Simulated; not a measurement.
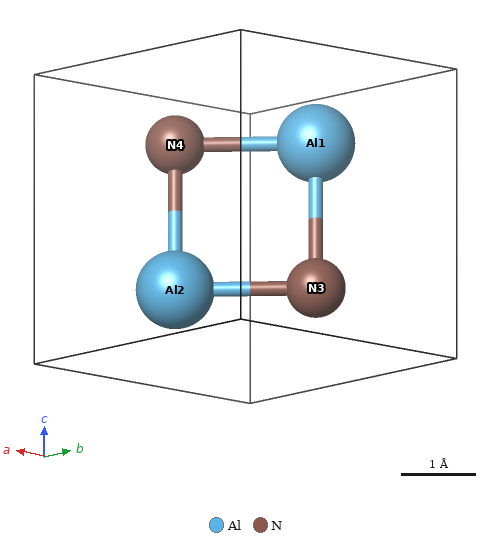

*The structure (ball-and-stick view of the cell of the calculation, seen at an oblique angle; atoms are numbered from 1 in the order of the input).*

Near neighbours in the crystal (not all of them lie inside the picture): Al has 5 N at 1.91 to 2.09 Å; N has 5 Al at 1.91 to 2.09 Å.

## AlN: single-point calculation

- system: AlN (4 atoms in the cell)
- method: DFT, PBEsol, plane waves, PAW, no spin polarisation

The structure derives from a Materials Project entry. Some settings of this run were made unusual or wrong on purpose. Figures and captions count atoms from 1; the log counts them from 0 in places.

Input
```yaml
crystal:
  lattice:
    - [3.3121157418, 0.0, 0.0]
    - [-1.6560578709, 2.8683763727, 0.0]
    - [0.0, 0.0, 4.187563]
  atoms:
    - { symbol: Al, position: [0.3333333333, 0.6666666667, 0.75] }
    - { symbol: Al, position: [0.6666666667, 0.3333333333, 0.25] }
    - { symbol: "N", position: [0.3333333333, 0.6666666667, 0.25] }
    - { symbol: "N", position: [0.6666666667, 0.3333333333, 0.75] }
basis:
  ecutwfc: 420
kpoints:
  mp_grid: { grid: [12, 12, 6] }
hamiltonian:
  xc: pbesol
scf:
  occupations: { method: gaussian, width: 0.05 }
  convergence: { dr2_threshold: 1.0e-14 }
  max_iter: 100
output:
  forces: true
  eigenvalues: true
  stress: true
```

Machine: 1 thread of Arm Neoverse V2, 112 GiB of memory available, shared host.

Command:
```bash
dft run input.yaml --threads 1 --pin off --max-ram 2560MiB --backend cpu --events-out ev --progress --plain --runs-dir out
```

Output
```
Engine: dft, aarch64-unknown-linux-gnu
Pseudopotentials: kind: paw
Pseudopotential: Al, paw, valence charge 3, recommended cutoff 420 eV (normal), Al.paw
Pseudopotential: N, paw, valence charge 5, recommended cutoff 420 eV (normal), N.paw
Functional definition: PBEsol
  exchange = pbesol_x
  correlation = pbesol_c
Crystal: 4 atoms, lattice volume = 39.784 Å³
Basis set: ecut = 420 eV, 769 PW (Γ), exchange–correlation on 48×48×60 points (8 copies of the dense FFT grid, shifted against one another)
Bands: 12, of which v1, the nominal top of the filled ones, is band 8 counted from 1 (7 counted from 0)
Symmetry: 24 space group operations
Space group: P63/mmc (ITA 194), of the structure as read, at distance tolerance 3.4e-5 Å
k-points: 76 of 864
Non-local potential: Al, projectors of the file, l = 0: 2, l = 1: 2, l = 2: 1
Non-local potential: N, projectors of the file, l = 0: 2, l = 1: 2, l = 2: 1
PAW form: soft (Blöchl's): semilocal exchange-correlation on the pseudo side does not see the compensation charge
PAW frozen core: Al, regenerated for the run's functional, and the local potential with it (the file was generated under x = pbe(κ = 0.804, μ = 0.2195149727645171), c = pbe(β = 0.06672455060314922))
PAW frozen core: N, regenerated for the run's functional, and the local potential with it (the file was generated under x = pbe(κ = 0.804, μ = 0.2195149727645171), c = pbe(β = 0.06672455060314922))
PAW one-centre angular grid: Al, 110 points (default); XC on 64 Gauss nodes
PAW one-centre angular grid: N, 110 points (default); XC on 64 Gauss nodes
Initial density: superposition of atomic densities (neutral atoms: chi_scale 0, normalization atom), corrected by the library's trained network
Initial wavefunctions: pseudopotential atomic-orbital guess
Functional: x = pbesol(κ = 0.804, μ = 0.12345679012345678), c = pbesol(β = 0.046)
SCF iter   1: F=—  HF=-1811.552303 eV  |F-HF|=—  |Δ(HF+E_count)|=         —  Δρ=8.25e-3  dr2=2.77e-2  ethr=1.77e-3  ⟨swp⟩=5.7  Hψ=5898  notcnv=0
preconditioner: auto → none  [insulator: Δε(μ)=3.095 eV  Ē_g=13.342 eV  σ=0.050 eV  W_gap=1.00  n_scr=8 (ndim 8)  ℏωp=23.5 eV  f_vac=0.000  D(μ)=0.00/eV (n_scr^D=0)  ε∞_Penn≈4.1]
SCF iter   2: F=—  HF=-1811.545264 eV  |F-HF|=—  |Δ(HF+E_count)|=   7.04e-3  Δρ=3.35e-3  dr2=3.37e-3  ethr=1.73e-4  ⟨swp⟩=2.4  Hψ=2286  notcnv=0
SCF iter   3: F=—  HF=-1811.544245 eV  |F-HF|=—  |Δ(HF+E_count)|=   1.02e-3  Δρ=5.80e-4  dr2=4.64e-5  ethr=2.10e-5  ⟨swp⟩=2.1  Hψ=1398  notcnv=0
SCF iter   4: F=—  HF=-1811.544115 eV  |F-HF|=—  |Δ(HF+E_count)|=   1.30e-4  Δρ=4.91e-5  dr2=3.75e-7  ethr=2.90e-7  ⟨swp⟩=2.4  Hψ=1528  notcnv=0
SCF iter   5: F=—  HF=-1811.544115 eV  |F-HF|=—  |Δ(HF+E_count)|=   3.90e-7  Δρ=4.74e-6  dr2=4.12e-9  ethr=2.34e-9  ⟨swp⟩=1.1  Hψ=946  notcnv=0
SCF iter   6: F=—  HF=-1811.544115 eV  |F-HF|=—  |Δ(HF+E_count)|=  7.67e-10  Δρ=6.30e-7  dr2=5.28e-11  ethr=2.57e-11  ⟨swp⟩=2.8  Hψ=1592  notcnv=0
SCF iter   7: F=—  HF=-1811.544115 eV  |F-HF|=—  |Δ(HF+E_count)|=  2.71e-11  Δρ=3.13e-8  dr2=2.16e-13  ethr=3.30e-13 (applied; sched 1.00e-12)  ⟨swp⟩=2.1  Hψ=1422  notcnv=0
SCF iter   8: F=-1811.544115 eV  HF=-1811.544115 eV  |F-HF|=4.55e-13  |Δ(HF+E_count)|=  2.27e-13  Δρ=3.32e-9  dr2=2.33e-15  ethr=1.00e-12  ⟨swp⟩=4.0  Hψ=2894  notcnv=0
SCF 1 converged in 8 iterations: F = -1811.544115 eV  dr2 = 2.33e-15
  greatest PAW one-centre occupation: 0.785 electrons in one spin orbital (limit 2), on the N atom at site 3 (counted from 0), in its partial waves of l = 0
SCF converged after 8 iterations
Free energy (F): -1811.544115 eV
Harris-Foulkes:  -1811.544115 eV  (|F-HF|=4.55e-13)
Internal energy: -1811.544115 eV  (E = F + TS)
E sigma→0 (E₀):  -1811.544115 eV
Fermi energy:    10.488593 eV
--- Per-component energies (eV) ---
  E_band       = 38.762293
  E_kinetic    = 319.284767
  E_local      = -432.075285  (includes V_loc(G=0)·N_el)
  E_nonlocal   = 109.851322
  E_hartree    = 151.904987
  E_xc         = -202.145442
  E_vxc        = -216.042728  (∫ρ·V_xc dr)
  E_paw        = -1154.924449  (= ΣΔE_a)
  E_vpaw       = -46.065948  (= ΣTr[D̂ρ^β])
  E_aug_tail   = 0.000189  (compensation charges beyond the density's cutoff)
  E_ewald      = -603.534681
  E_core_change = 0.094476  (= ΣΔE_core)
  E_smearing   = -0.000000  (= −TS)
  E_closure    = -0.000000  (closes the sum)
  Σ components = -1811.544115   (vs F -1811.544115, Δ=0.00e0)
--- Forces (eV/Å), atoms counted from 1 ---
  atom   1  Al     0.00000000    -0.00000000    -0.00000000
  atom   2  Al    -0.00000000     0.00000000     0.00000000
  atom   3  N      0.00000000     0.00000000     0.00000000
  atom   4  N     -0.00000000    -0.00000000    -0.00000000
  max |Σ_I F_I| component: 1.85e-17 eV/Å
--- Stress (GPa, compression-positive) ---
       -3.168192       0.000000      -0.000000
        0.000000      -3.168192      -0.000000
       -0.000000      -0.000000      -4.027973
  P = ⅓ Tr σ = -3.4548 GPa (-34.548 kbar)
--- Band table (eV; the first three rows and the last of 76) ---
  k-point 0: bands = ["-7.8541", "-4.1905", "1.9886", "5.6202", "5.6202", "7.2851", "7.2851", "8.9017", "12.0755", "13.2364", "17.0350", "17.0350"]
  k-point 1: bands = ["-7.6845", "-4.5909", "2.4855", "5.7209", "5.7209", "7.1657", "7.1657", "8.1662", "12.6827", "13.5373", "16.8531", "16.8531"]
  k-point 2: bands = ["-7.1898", "-5.4769", "3.6760", "6.0053", "6.0053", "6.7251", "6.8420", "6.8420", "13.7350", "14.2233", "16.7883", "16.7883"]
  k-point 75: bands = ["-5.0792", "-5.0792", "2.0207", "2.0207", "3.7196", "3.7196", "8.0786", "8.0786", "15.6406", "15.6406", "16.8332", "16.8332"]
```

What the run reported

| quantity | value |
| --- | --- |
| outcome | converged |
| space group (tolerance 0.01 Å) | P6₃/mmc (194) |
| electrons treated | 16 |
| free energy | −1811.5441 eV |
| Fermi energy | 10.489 eV |
| gap on the k-point mesh | 3.17 eV |
| pressure | −3.45 GPa |
| largest force (length of the vector) | under 0.001 eV/Å |
| wall time | 2.2 s |
| peak memory | 0.29 GiB |

Notes

A setting was made wrong on purpose: an extremely tight threshold (`scf.convergence.dr2_threshold`). The threshold was met all the same, at the cost of more iterations.
